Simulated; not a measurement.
## Single-point calculation, with input and output: CrAgSe2 (part 1 of 2)

System: CrAgSe2 (R3m, 8 atoms in the cell).
Method: DFT PBE+U, scalar-relativistic, plane waves, PAW, Ueff = 3.7 eV on Cr d, spin-polarised.

The structure derives from an entry of the Crystallography Open Database. Figures and captions count atoms from 1; the log counts them from 0 in places.

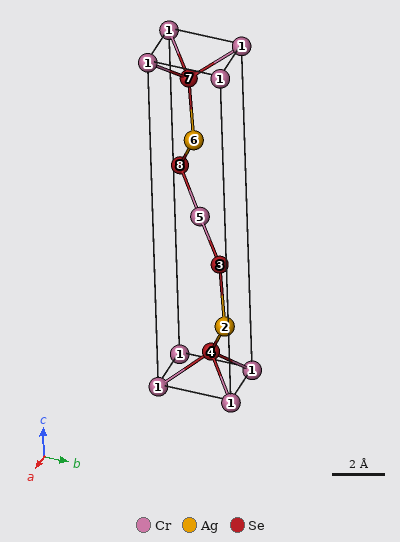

**Figure 1.** The structure (ball-and-stick view of the reduced cell, seen slightly off an axis; atoms are numbered from 1 in the order of the input). Near neighbours in the crystal (not all of them lie inside the picture): Cr has 6 Se at 2.58 to 2.65 Å; Ag has 4 Se at 2.55 to 2.79 Å; Se has 1 Ag at 2.55 Å and 3 Cr at 2.58 Å; Se has 3 Ag at 2.79 Å and 3 Cr at 2.65 Å.

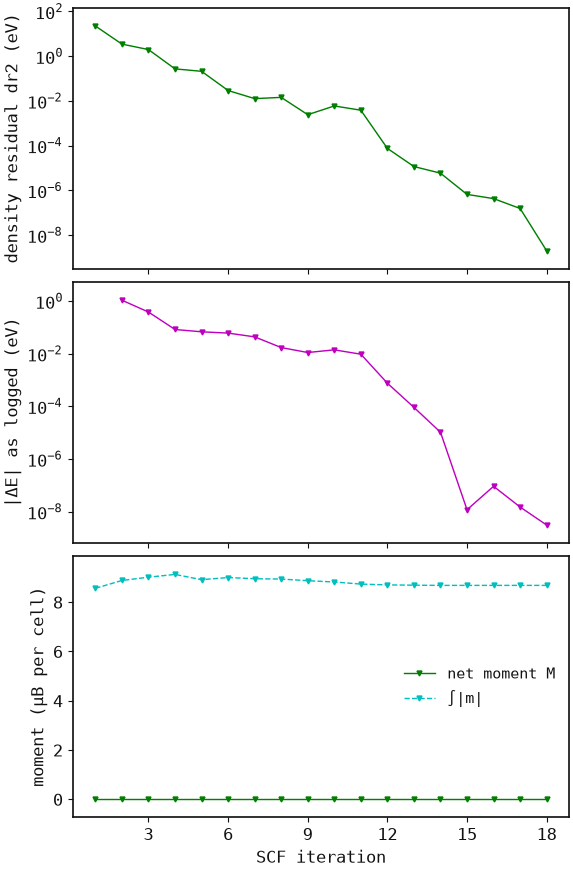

**Figure 2.** Convergence of the self-consistent field: density residual dr2, size of the energy change and magnetic moment against the SCF iteration. The residual comes down, with one marked jump up, by a factor of about 2.5, at step 10. The net moment stays at 0.0 μB per cell.

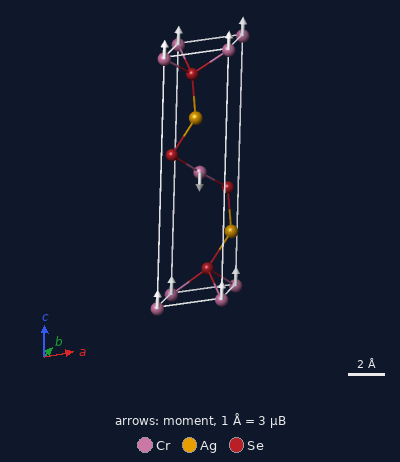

**Figure 3.** Magnetic moments of the sites as white arrows (ball-and-stick view of the reduced cell, seen slightly off an axis); small moments hardly show. The run is collinear, so the axis drawn is arbitrary. Site moments: Cr5 (−3.32 μB); Cr1 (3.32 μB); Se7 (−0.23 μB); Se3 (0.23 μB); Se8 (0.18 μB); Se4 (−0.18 μB). They are counted near the atoms and needn't add up to the moment of the cell. Atoms are counted from 1 in the order of the input.

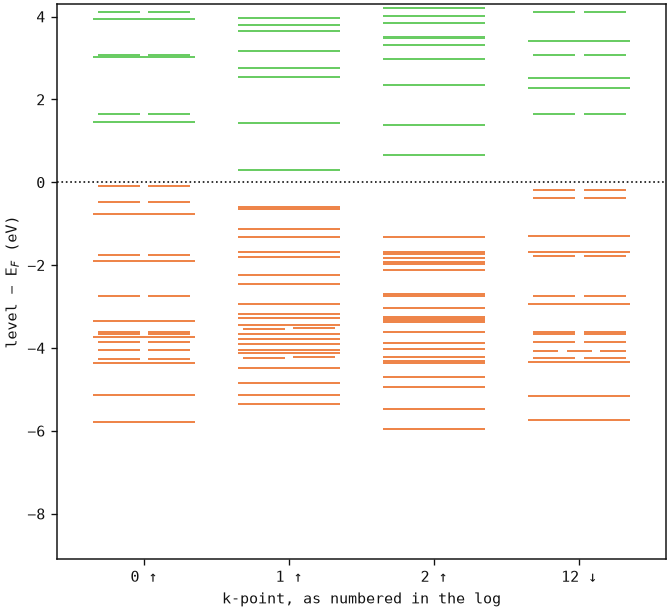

**Figure 4.** Kohn–Sham levels near the Fermi level (dotted) at the few k-points that the log prints; levels within 0.02 eV of each other stand side by side. Among these points the highest filled and lowest empty levels are 0.38 eV apart; the gap on the full mesh, 0.18 eV, has an edge at a point that isn't printed.

These pictures come from the run below.

Input file:
```yaml
crystal:
  lattice:
    - [0.0, 2.2162133894, 14.0178289522]
    - [-1.9192970954, -1.1081066947, 14.0178289522]
    - [1.9192970954, -1.1081066947, 14.0178289522]
  atoms:
    - { symbol: Cr, position: [-0.0023401732, -0.0023401732, -0.0023401732], spin: 3.0 }
    - { symbol: Ag, position: [0.072433538, 0.072433538, 0.072433538] }
    - { symbol: Se, position: [0.133024779, 0.133024779, 0.133024779] }
    - { symbol: Se, position: [0.3653818563, 0.3653818563, 0.3653818563] }
    - { symbol: Cr, position: [0.4976598268, 0.4976598268, 0.4976598268], spin: -3.0 }
    - { symbol: Ag, position: [0.572433538, 0.572433538, 0.572433538] }
    - { symbol: Se, position: [0.633024779, 0.633024779, 0.633024779] }
    - { symbol: Se, position: [0.8653818563, 0.8653818563, 0.8653818563] }
basis:
  ecutwfc: 420
  ecutrho_ratio: 4
kpoints:
  mp_grid: { grid: [4, 4, 4] }
hamiltonian:
  xc: pbe
  hubbard: { sites: [{ species: Cr, l: d, u_eff: 3.7 }] }
scf:
  occupations: { method: gaussian, width: 0.05 }
output:
  forces: true
  stress: true
  eigenvalues: true
  populations: true
  hubbard: { sites: [{ species: Cr, l: d }] }
magnetization:
  spin_polarized: true
```

Launched with:
```bash
dft run input.yaml --threads 8 --pin off --max-ram 22528MiB --backend cpu --events-out ev --progress --plain --runs-dir out
```

Output:
```
Cr: projections on atomic orbitals take those of the free atom [Ne] 3s2 3p6 3d5 4s1, of charge +0.00 (hamiltonian.pseudopotentials.projection_atoms); the dataset's partial waves leave at most 7.0e-7 of an orbital's norm unspanned inside its sphere
Ag: projections on atomic orbitals take those of the free atom [Ar 3d10] 4s2 4p6 4d10 5s1, of charge +0.00 (hamiltonian.pseudopotentials.projection_atoms); the dataset's partial waves leave at most 1.2e-5 of an orbital's norm unspanned inside its sphere
Se: projections on atomic orbitals take those of the free atom [Ar] 3d10 4s2 4p4, of charge +0.00 (hamiltonian.pseudopotentials.projection_atoms); the dataset's partial waves leave at most 2.3e-6 of an orbital's norm unspanned inside its sphere
Engine: dft, x86_64-unknown-linux-gnu
Pseudopotentials: kind: paw
Pseudopotential: Cr, paw, valence charge 14, recommended cutoff 420 eV (normal), Cr.paw
Pseudopotential: Ag, paw, valence charge 19, recommended cutoff 420 eV (normal), Ag.paw
Pseudopotential: Se, paw, valence charge 16, recommended cutoff 420 eV (normal), Se.paw
Functional definition: PBE
  parameter kappa = 0.804
  parameter beta = 0.06672455060314922
  exchange = pbe_x(kappa = kappa, mu = beta*pi^2/3)
  correlation = pbe_c(beta = beta)
Crystal: 8 atoms, lattice volume = 178.878 Å³
Basis set: ecut = 420 eV, 3491 PW (Γ), exchange–correlation on 192×192×192 points (8 copies of the dense FFT grid, shifted against one another)
Bands: 82, of which v1, the nominal top of the filled ones, is band 65 counted from 1 (64 counted from 0)
Symmetry: 6 space group operations
Space group: R3m (ITA 160), of the structure as read, at distance tolerance 5.6e-5 Å
Magnetic group: BNS 160.68 (UNI 1298), of the structure as read, at distance tolerance 5.6e-5 Å
k-points: 13 of 64 (time reversal used)
Non-local potential: Cr, projectors of the file, l = 0: 3, l = 1: 2, l = 2: 3, l = 3: 1
Non-local potential: Ag, projectors of the file, l = 0: 3, l = 1: 2, l = 2: 2, l = 3: 1
Non-local potential: Se, projectors of the file, l = 0: 2, l = 1: 2, l = 2: 3, l = 3: 1
PAW form: soft (Blöchl's): semilocal exchange-correlation on the pseudo side does not see the compensation charge
PAW one-centre angular grid: Cr, 590 points (default); XC on 64 Gauss nodes
PAW one-centre angular grid: Ag, 590 points (default); XC on 64 Gauss nodes
PAW one-centre angular grid: Se, 590 points (default); XC on 64 Gauss nodes
Initial density: superposition of atomic densities (chi_scale 0.1, normalization cell, long waves kept (reshape's long-wave potential 0.11 eV rms))
Starting moments: Σ|m| = 6 μB on 2 of 8 sites
Starting magnetic order: antiferromagnet; a translation exchanges its spin sublattices: spin-degenerate at every k-point
Initial wavefunctions: pseudopotential atomic-orbital guess
Functional: x = pbe(κ = 0.804, μ = 0.2195149727645171), c = pbe(β = 0.06672455060314922)
```

Cost: the PBE+U single point behind this (8 atoms in its input) took 5.4 s on 8 threads of Intel Xeon 6975P-C (Granite Rapids), with a peak memory of 1.7 GiB. The host was shared, so the time is rough. The program was a development build.
